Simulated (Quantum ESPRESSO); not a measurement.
Band-structure run of In$_{2}$Te$_{3}$ (part 2 of 3)

The same run, continued: In$_{2}$Te$_{3}$ (5 atoms in the cell); Kohn-Sham DFT of a periodic cell, LDA, GBRV 1.5 LDA, no spin polarisation (Quantum ESPRESSO 7.5); cutoff 761.92 eV, 7×7×7 k-mesh, fermi-dirac of 0.05 eV. The structure derives from a Materials Project entry.

Geometry of the input (Å; fractional positions):
```
-2.2371  6.7068  3.2244
2.2371  -6.7068  3.2244
2.2371  6.7068  -3.2244
Te 0.3710  0.0234  0.3476
Te 0.9732  0.9732  0.0000
Te 0.6759  0.0234  0.6524
In 0.0787  0.2401  0.8387
In 0.4014  0.2401  0.1613
```

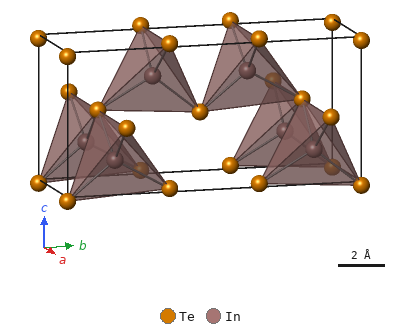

Fig. 1: The input geometry (polyhedral view of the cell 2 times as large as that of the calculation, set on its symmetry axes, seen slightly off an axis; polyhedra are completed across the faces of the cell). An atom can appear more than once, as a periodic image.

### Output, continued
```
     iteration #  3     ecut=    56.00 Ry     beta= 0.50
     Davidson diagonalization with overlap
     ethr =  9.20E-04,  avg # of iterations =  2.0

     total energy              =    -345.92075926 Ry
     estimated scf accuracy    <       0.02763616 Ry

     iteration #  4     ecut=    56.00 Ry     beta= 0.50
     Davidson diagonalization with overlap
     ethr =  6.28E-05,  avg # of iterations =  5.7

     total energy              =    -345.92538910 Ry
     estimated scf accuracy    <       0.00343002 Ry

     iteration #  5     ecut=    56.00 Ry     beta= 0.50
     Davidson diagonalization with overlap
     ethr =  7.80E-06,  avg # of iterations =  5.0

     total energy              =    -345.92575696 Ry
     estimated scf accuracy    <       0.00061685 Ry

     iteration #  6     ecut=    56.00 Ry     beta= 0.50
     Davidson diagonalization with overlap
     ethr =  1.40E-06,  avg # of iterations =  4.4

     total energy              =    -345.92586605 Ry
     estimated scf accuracy    <       0.00001795 Ry

     iteration #  7     ecut=    56.00 Ry     beta= 0.50
     Davidson diagonalization with overlap
     ethr =  4.08E-08,  avg # of iterations =  4.5

     total energy              =    -345.92587665 Ry
     estimated scf accuracy    <       0.00000210 Ry

     iteration #  8     ecut=    56.00 Ry     beta= 0.50
     Davidson diagonalization with overlap
     ethr =  4.76E-09,  avg # of iterations =  3.0

     total energy              =    -345.92587710 Ry
     estimated scf accuracy    <       0.00000022 Ry

     iteration #  9     ecut=    56.00 Ry     beta= 0.50
     Davidson diagonalization with overlap
     ethr =  5.06E-10,  avg # of iterations =  3.0

     total energy              =    -345.92587715 Ry
     estimated scf accuracy    <       0.00000002 Ry

     iteration # 10     ecut=    56.00 Ry     beta= 0.50
     Davidson diagonalization with overlap
     ethr =  3.76E-11,  avg # of iterations =  3.5

     total energy              =    -345.92587715 Ry
     estimated scf accuracy    <          2.6E-09 Ry

     iteration # 11     ecut=    56.00 Ry     beta= 0.50
     Davidson diagonalization with overlap
     ethr =  5.97E-12,  avg # of iterations =  3.0

     End of self-consistent calculation

          k = 0.0000 0.0000 0.0000 (  9251 PWs)   bands (ev):

   -10.3020 -10.3003 -10.2292 -10.2287 -10.2247 -10.2079 -10.1722 -10.1693
   -10.1478 -10.1469  -7.3717  -6.3679  -5.7638  -1.5131   0.0170   0.8496
     1.3101   2.3121   2.8465   3.8255   3.8300   4.5207   4.5289   6.1448
     7.2625   7.9453   7.9546   8.0778   9.4403   9.4993  10.3884

          k = 0.1352 0.0451 0.0000 (  9255 PWs)   bands (ev):

   -10.3039 -10.3013 -10.2393 -10.2255 -10.2211 -10.2083 -10.1717 -10.1681
   -10.1501 -10.1474  -7.2617  -6.3302  -5.7637  -1.5101  -0.0621   0.9732
     1.4341   1.8694   2.3080   3.5658   3.6141   3.9760   5.3712   6.6438
     7.4732   7.8587   7.9719   8.1309   8.8033   9.3327  10.4264

          k = 0.2703 0.0902 0.0000 (  9247 PWs)   bands (ev):

   -10.3098 -10.3055 -10.2589 -10.2193 -10.2164 -10.2045 -10.1697 -10.1666
   -10.1533 -10.1490  -6.9639  -6.2593  -5.7885  -1.5260  -0.4302   1.2413
     1.3643   1.6916   1.9545   2.9317   3.0964   3.5303   5.8490   6.4017
     7.0400   7.3476   8.3327   8.6872   9.0824   9.4710  10.1622

          k = 0.4055 0.1353 0.0000 (  9235 PWs)   bands (ev):

   -10.3161 -10.3113 -10.2713 -10.2166 -10.2142 -10.1970 -10.1678 -10.1670
   -10.1539 -10.1496  -6.5838  -6.2931  -5.8485  -1.5134  -0.9353   1.2624
     1.4991   1.8314   2.1996   2.3943   2.7957   3.1161   5.4084   6.1927
     6.3857   7.3343   8.3693   8.4629   9.0230   9.7367  10.4891

          k = 0.1352 0.0000 0.0938 (  9255 PWs)   bands (ev):

   -10.3036 -10.2997 -10.2391 -10.2260 -10.2233 -10.2092 -10.1704 -10.1687
   -10.1492 -10.1481  -7.2305  -6.3563  -5.7801  -1.5024  -0.1726   1.1195
     1.4216   2.0266   2.2516   3.2563   3.6948   4.1508   5.3351   6.5234
     7.5623   7.8681   7.9072   8.3179   8.9076   9.1867  10.3169

          k = 0.2703 0.0451 0.0938 (  9245 PWs)   bands (ev):

   -10.3078 -10.3063 -10.2570 -10.2213 -10.2185 -10.2049 -10.1683 -10.1668
   -10.1531 -10.1494  -6.9560  -6.2649  -5.7800  -1.5318  -0.4769   1.1494
     1.2021   1.8277   1.9599   2.8188   3.4751   3.6069   5.6256   6.1979
     7.3186   7.6098   8.4204   8.6668   9.0380   9.5165  10.4330

          k = 0.4055 0.0902 0.0938 (  9252 PWs)   bands (ev):

   -10.3148 -10.3115 -10.2705 -10.2185 -10.2156 -10.1973 -10.1669 -10.1661
   -10.1544 -10.1499  -6.5992  -6.2752  -5.8320  -1.5284  -0.9812   1.1811
     1.4155   1.7903   2.0757   2.4706   3.0196   3.2424   5.5305   6.0315
     6.6444   7.2675   8.2371   8.8190   9.2262   9.9103  10.2150

          k = 0.5407 0.1353 0.0938 (  9248 PWs)   bands (ev):

   -10.3162 -10.3085 -10.2741 -10.2176 -10.2153 -10.1965 -10.1678 -10.1653
   -10.1545 -10.1496  -6.5294  -6.3270  -5.8695  -1.4638  -1.0371   1.1477
     1.5851   1.8234   2.2442   2.3797   2.8204   3.1918   5.5040   6.1238
     6.4528   7.2686   8.0971   8.9330   9.2186   9.8439  10.3286

          k =-0.2703-0.1353 0.0938 (  9248 PWs)   bands (ev):

   -10.3100 -10.3024 -10.2635 -10.2188 -10.2170 -10.2043 -10.1699 -10.1653
   -10.1540 -10.1483  -6.8930  -6.3107  -5.8368  -1.4502  -0.5436   1.1877
     1.3966   1.8438   2.1630   2.7233   3.0836   3.5930   5.7097   6.2098
     7.0868   7.4174   8.0923   8.9028   9.2756   9.5612  10.0370

          k =-0.1352-0.0902 0.0938 (  9249 PWs)   bands (ev):

   -10.3054 -10.2982 -10.2427 -10.2234 -10.2219 -10.2095 -10.1723 -10.1668
   -10.1511 -10.1461  -7.1952  -6.3883  -5.8119  -1.4520  -0.1999   1.2197
     1.5633   1.9645   2.3214   3.0432   3.5754   4.1383   5.5337   6.3950
     7.4411   7.6704   7.9116   8.2791   8.8870   9.4221  10.2974

          k =-0.0000-0.0451 0.0938 (  9257 PWs)   bands (ev):

   -10.3038 -10.2969 -10.2299 -10.2278 -10.2268 -10.2092 -10.1723 -10.1686
   -10.1486 -10.1458  -7.3201  -6.4152  -5.7994  -1.4871  -0.1437   1.1475
     1.5088   2.3343   2.8574   3.1825   3.7276   4.4558   5.0791   6.0627
     7.2162   7.8202   8.0808   8.2223   9.2865   9.2885  10.1093

          k = 0.2703 0.0000 0.1876 (  9257 PWs)   bands (ev):

   -10.3083 -10.3011 -10.2600 -10.2233 -10.2216 -10.2051 -10.1665 -10.1661
   -10.1539 -10.1492  -6.8709  -6.3287  -5.8173  -1.4518  -0.6497   1.0595
     1.0725   1.8386   2.2647   2.9323   3.4476   3.8979   5.2933   5.9590
     7.2406   8.0295   8.4213   8.8477   9.3099   9.6924  10.7912

          k = 0.4055 0.0451 0.1876 (  9258 PWs)   bands (ev):

   -10.3139 -10.3083 -10.2722 -10.2218 -10.2184 -10.1973 -10.1654 -10.1636
   -10.1559 -10.1504  -6.5734  -6.2776  -5.8322  -1.4931  -1.1284   1.0492
     1.2653   1.6052   2.0768   2.7783   3.2531   3.5237   5.3748   5.8265
     7.0072   7.6162   8.3638   8.9203   9.4285   9.9552  10.4250

          k = 0.5407 0.0902 0.1876 (  9260 PWs)   bands (ev):

   -10.3146 -10.3051 -10.2773 -10.2207 -10.2178 -10.1964 -10.1663 -10.1627
   -10.1559 -10.1502  -6.4571  -6.3703  -5.8800  -1.4164  -1.2013   1.0439
     1.5354   1.7922   2.1181   2.4350   2.9735   3.4128   5.8027   5.9348
     7.0356   7.4126   8.0369   9.0088   9.2714   9.6814  10.1461

          k = 0.6758 0.1353 0.1876 (  9248 PWs)   bands (ev):

   -10.3093 -10.2969 -10.2691 -10.2210 -10.2190 -10.2043 -10.1689 -10.1636
   -10.1548 -10.1481  -6.7617  -6.4081  -5.8973  -1.3352  -0.7504   1.1044
     1.4981   2.0163   2.2574   2.6286   2.9300   3.7423   5.8399   6.0735
     7.2270   7.7561   8.0499   8.8380   9.1192   9.4307  10.1803

          k =-0.1352-0.1353 0.1876 (  9235 PWs)   bands (ev):

   -10.3074 -10.2906 -10.2492 -10.2238 -10.2213 -10.2123 -10.1720 -10.1656
   -10.1515 -10.1451  -7.0460  -6.5095  -5.9043  -1.3296  -0.4019   1.5428
     1.6649   2.1654   2.4005   2.6936   3.3740   4.1540   5.6923   6.0216
     7.4466   7.6405   8.0775   8.3841   8.8500   9.3314  10.0931

          k =-0.0000-0.0902 0.1876 (  9225 PWs)   bands (ev):

   -10.3069 -10.2885 -10.2389 -10.2258 -10.2254 -10.2125 -10.1724 -10.1673
   -10.1492 -10.1443  -7.1759  -6.5394  -5.8933  -1.3911  -0.3404   1.6357
     2.0232   2.4087   2.4624   2.8427   3.4442   4.3327   5.5246   5.7776
     7.1169   7.7508   8.2847   8.4755   8.9616   9.1764   9.7999

          k = 0.1352-0.0451 0.1876 (  9250 PWs)   bands (ev):

   -10.3058 -10.2922 -10.2451 -10.2255 -10.2242 -10.2117 -10.1700 -10.1677
   -10.1501 -10.1467  -7.1075  -6.4608  -5.8541  -1.4159  -0.3763   1.3980
     1.5662   2.1816   2.3529   2.9524   3.4338   4.1479   5.6433   6.1224
     7.4923   7.7969   7.9990   8.4903   8.9636   9.2226  10.2495

          k = 0.4055 0.0000 0.2813 (  9253 PWs)   bands (ev):

   -10.3129 -10.3047 -10.2759 -10.2240 -10.2203 -10.1969 -10.1637 -10.1614
   -10.1575 -10.1509  -6.5183  -6.3049  -5.8500  -1.4266  -1.2759   1.0389
     1.1585   1.5591   2.0437   2.9353   3.2673   3.7671   5.0558   6.1909
     7.3531   8.0757   8.4189   8.7128   9.0660   9.6683  10.9517

          k = 0.5407 0.0451 0.2813 (  9246 PWs)   bands (ev):

   -10.3130 -10.3033 -10.2784 -10.2236 -10.2200 -10.1965 -10.1642 -10.1610
   -10.1574 -10.1509  -6.4559  -6.3562  -5.8716  -1.3870  -1.3158   1.0391
     1.2526   1.7652   1.9352   2.7994   3.1249   3.6114   5.3647   6.3306
     7.6247   7.9466   8.2072   8.4927   8.8279   9.5731  10.4774

          k = 0.6758 0.0902 0.2813 (  9230 PWs)   bands (ev):

   -10.3088 -10.2918 -10.2723 -10.2236 -10.2211 -10.2044 -10.1675 -10.1629
   -10.1552 -10.1483  -6.6258  -6.5260  -5.9196  -1.2310  -0.9263   1.0130
     1.4682   2.0700   2.2751   2.6645   3.0342   3.7839   5.8576   6.1423
     7.5708   7.8264   8.2311   8.5923   8.8880   9.5320  10.3105

          k = 0.8110 0.1353 0.2813 (  9220 PWs)   bands (ev):

   -10.3086 -10.2816 -10.2573 -10.2243 -10.2208 -10.2147 -10.1713 -10.1651
   -10.1515 -10.1448  -6.8615  -6.6704  -5.9680  -1.2260  -0.5315   1.4654
     1.9083   2.1097   2.5763   2.8848   3.1052   4.0606   5.5595   6.0545
     7.3975   7.8176   8.1561   8.4498   8.7582   9.2143  10.1357

          k =-0.0000-0.1353 0.2813 (  9217 PWs)   bands (ev):

   -10.3093 -10.2785 -10.2500 -10.2245 -10.2216 -10.2170 -10.1725 -10.1664
   -10.1495 -10.1435  -6.9784  -6.7119  -5.9802  -1.2813  -0.4163   1.6562
     2.2870   2.5261   2.7359   2.7532   3.1037   4.2765   5.0380   5.9256
     7.0934   7.8292   8.2241   8.7251   8.9457   8.9545   9.8784

          k = 0.1352-0.0902 0.2813 (  9236 PWs)   bands (ev):

   -10.3080 -10.2828 -10.2551 -10.2249 -10.2222 -10.2142 -10.1705 -10.1660
   -10.1510 -10.1454  -6.9233  -6.6173  -5.9422  -1.2762  -0.5181   1.4441
     1.7643   2.2805   2.5594   2.8309   3.1776   4.0553   5.6368   6.0293
     7.3974   7.8692   8.1495   8.3858   8.9553   9.1618  10.3137

          k = 0.2703-0.0451 0.2813 (  9249 PWs)   bands (ev):

   -10.3086 -10.2945 -10.2673 -10.2244 -10.2225 -10.2049 -10.1666 -10.1640
   -10.1548 -10.1487  -6.7303  -6.4376  -5.8808  -1.3091  -0.8547   1.0077
     1.1730   1.9657   2.3717   2.9381   3.2166   3.8542   5.4892   6.0302
     7.4273   8.0388   8.2643   8.7841   9.2317   9.6956  10.5795

          k = 0.2703 0.0902 0.1876 (  9257 PWs)   bands (ev):

   -10.3077 -10.3012 -10.2624 -10.2227 -10.2205 -10.2049 -10.1676 -10.1650
   -10.1541 -10.1489  -6.8412  -6.3515  -5.8392  -1.4282  -0.6719   1.0619
     1.2133   1.9242   2.2466   2.8443   3.1924   3.8629   5.5361   6.0085
     7.3100   7.8918   8.4145   8.7137   9.2356   9.4756  10.4704

          k = 0.4055 0.1353 0.1876 (  9253 PWs)   bands (ev):

   -10.3126 -10.3089 -10.2741 -10.2215 -10.2179 -10.1969 -10.1650 -10.1641
   -10.1555 -10.1505  -6.5267  -6.3210  -5.8452  -1.4832  -1.1440   0.9978
     1.4780   1.7531   2.1002   2.5351   2.9933   3.4937   5.7098   5.9297
     7.0100   7.4887   8.2092   9.0437   9.3230   9.5382  10.6134

          k =-0.0000-0.0000 0.1876 (  9239 PWs)   bands (ev):

   -10.3058 -10.2891 -10.2383 -10.2268 -10.2256 -10.2123 -10.1702 -10.1697
   -10.1477 -10.1458  -7.2084  -6.5125  -5.8653  -1.4357  -0.3545   1.6388
     1.8505   2.4657   2.6499   2.7851   3.4278   4.3079   5.6536   5.8189
     6.9800   7.8813   8.4236   8.7005   8.8617   8.9898   9.6778

          k = 0.4055 0.0902 0.2813 (  9249 PWs)   bands (ev):

   -10.3117 -10.3061 -10.2759 -10.2242 -10.2200 -10.1969 -10.1635 -10.1617
   -10.1572 -10.1510  -6.4977  -6.3308  -5.8457  -1.4442  -1.2672   0.9475
     1.2919   1.7456   1.9709   2.7775   3.1150   3.7478   5.3731   6.1516
     7.4505   7.9438   8.4283   8.6408   9.0657   9.5892  10.5716

          k = 0.5407 0.1353 0.2813 (  9252 PWs)   bands (ev):

   -10.3110 -10.3063 -10.2768 -10.2241 -10.2197 -10.1967 -10.1637 -10.1616
   -10.1571 -10.1511  -6.4565  -6.3705  -5.8514  -1.4421  -1.2733   0.9224
     1.4544   1.6849   2.2156   2.3995   3.0893   3.6943   5.6542   6.1293
     7.6369   7.8163   8.2394   8.5899   9.0742   9.4780  10.3096

          k = 0.6758 0.1803 0.2813 (  9245 PWs)   bands (ev):

   -10.3075 -10.2955 -10.2684 -10.2244 -10.2215 -10.2048 -10.1670 -10.1635
   -10.1549 -10.1486  -6.6872  -6.4791  -5.8913  -1.3099  -0.8577   0.9752
     1.4384   2.0446   2.2546   2.6802   3.1002   3.8720   5.8043   6.0786
     7.5376   7.8649   8.3608   8.6548   9.0902   9.3153  10.3801

          k =-0.0000-0.0451 0.2813 (  9214 PWs)   bands (ev):

   -10.3091 -10.2772 -10.2514 -10.2245 -10.2220 -10.2166 -10.1717 -10.1671
   -10.1489 -10.1441  -7.0247  -6.6690  -5.9630  -1.2815  -0.4915   1.7464
     2.3132   2.6012   2.6027   2.6823   3.1200   4.2520   5.2808   5.8448
     6.8371   8.0648   8.3898   8.6542   8.7982   9.1257   9.8369

          k = 0.1352-0.0000 0.2813 (  9246 PWs)   bands (ev):

   -10.3084 -10.2814 -10.2559 -10.2240 -10.2235 -10.2140 -10.1701 -10.1664
   -10.1507 -10.1456  -6.9474  -6.5936  -5.9352  -1.2618  -0.5613   1.3905
     1.7523   2.3174   2.6018   2.8557   3.2081   4.0451   5.7494   5.8438
     7.2620   7.9396   7.9950   8.6963   9.0562   9.1964  10.2296

          k =-0.0000-0.0902 0.3751 (  9209 PWs)   bands (ev):

   -10.3110 -10.2740 -10.2546 -10.2227 -10.2212 -10.2175 -10.1733 -10.1654
   -10.1501 -10.1429  -6.9056  -6.7711  -6.0141  -1.1579  -0.5119   1.5650
     2.3579   2.4708   2.8054   2.9151   3.1246   4.3027   4.9025   5.7108
     6.8027   8.1325   8.1370   8.4695   8.9840   9.3753   9.8805

          k = 0.1352-0.0451 0.3751 (  9220 PWs)   bands (ev):

   -10.3104 -10.2743 -10.2647 -10.2231 -10.2199 -10.2149 -10.1718 -10.1645
   -10.1519 -10.1444  -6.7908  -6.7256  -5.9995  -1.0598  -0.6940   1.3646
     2.0174   2.2223   2.5249   2.9400   3.1129   4.0579   5.5406   5.8160
     7.0888   7.8229   8.2459   8.6592   8.8149   9.3885  10.0936

          k = 0.2703-0.0000 0.3751 (  9225 PWs)   bands (ev):
```

Timing: the LDA band structure behind this (5 atoms in its input) needed 9.7 min of wall time on 2 MPI ranks of Arm Neoverse V2. The host was shared, so the time is rough.
